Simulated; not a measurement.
A periodic structure is given below.

```yaml
crystal:
  lattice:
    - [3.26152, 0.00000, 0.00000]
    - [-1.63076, 2.82456, 0.00000]
    - [0.00000, 0.00000, 5.64097]
  atoms:
    - { symbol: H, position: [0.33333, 0.66667, 0.25000] }
    - { symbol: H, position: [0.66667, 0.33333, 0.75000] }
    - { symbol: Zr, position: [0.00000, 0.00000, 0.00000] }
    - { symbol: Zr, position: [0.00000, 0.00000, 0.50000] }
```

Question: Before looking at a picture, describe the arrangement of atoms.

Answer: Formula: ZrH. The atoms follow space group P6_3/mmc (No. 194); the Bravais lattice is primitive hexagonal. The prototype is nickel arsenide (NiAs) type. The cell has 4 atoms, namely 2 Zr, 2 H. About every H there are six Zr in a distorted trigonal prismatic arrangement at 2.35 Å. The neighbours of Zr are six H and two Zr (2.35 Å to H, 2.82 Å to Zr). Some metal-metal contacts may not be counted. The bonds build a three-dimensional framework.

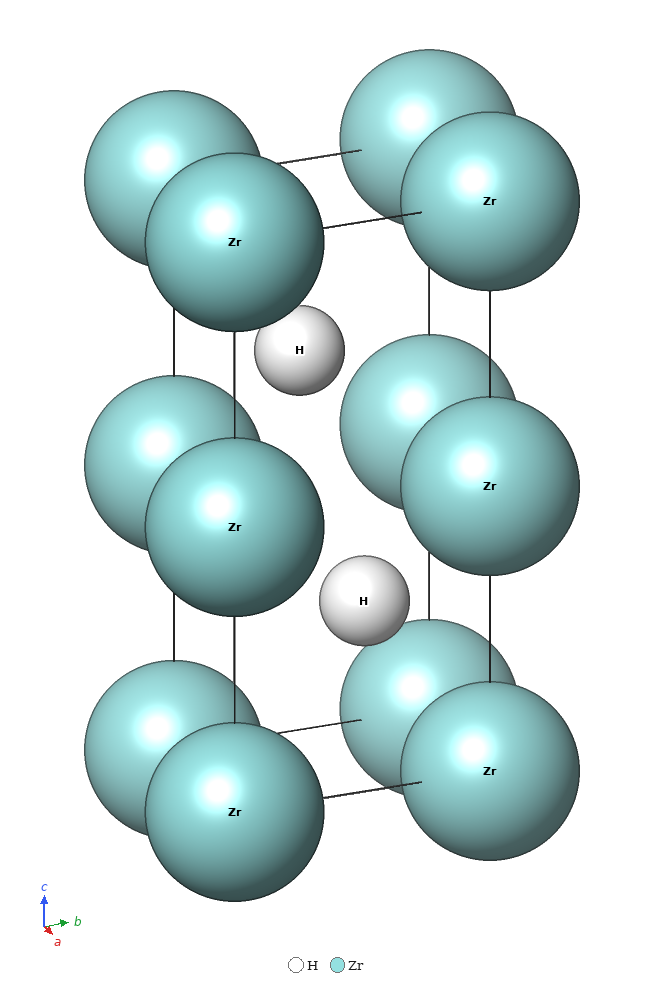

The image is a spheres-only drawing of a crystal, viewed slightly off an axis. One conventional unit cell is outlined, and atoms on its boundary appear in each equivalent place. Colours: zirconium light teal, hydrogen white.

Provenance: a structure listed in the Materials Project, with elements exchanged, so it need not be a known form of the compound. The cell was then strained or its atoms displaced on purpose. It was run through an electronic-structure code as a DFT input.

At this level of theory the cell isn't at rest (stretched, at -8 GPa), so its distances can differ from those at equilibrium, the more so the softer the solid.

Run time: the PBEsol single point behind this (4 atoms in its input) took 13 s on one thread (processor not recorded). The command was `dft run input.yaml --threads 1 --pin off --max-ram 1331MiB --backend cpu --events-out ev --progress --plain --runs-dir out`. The program was a development build.
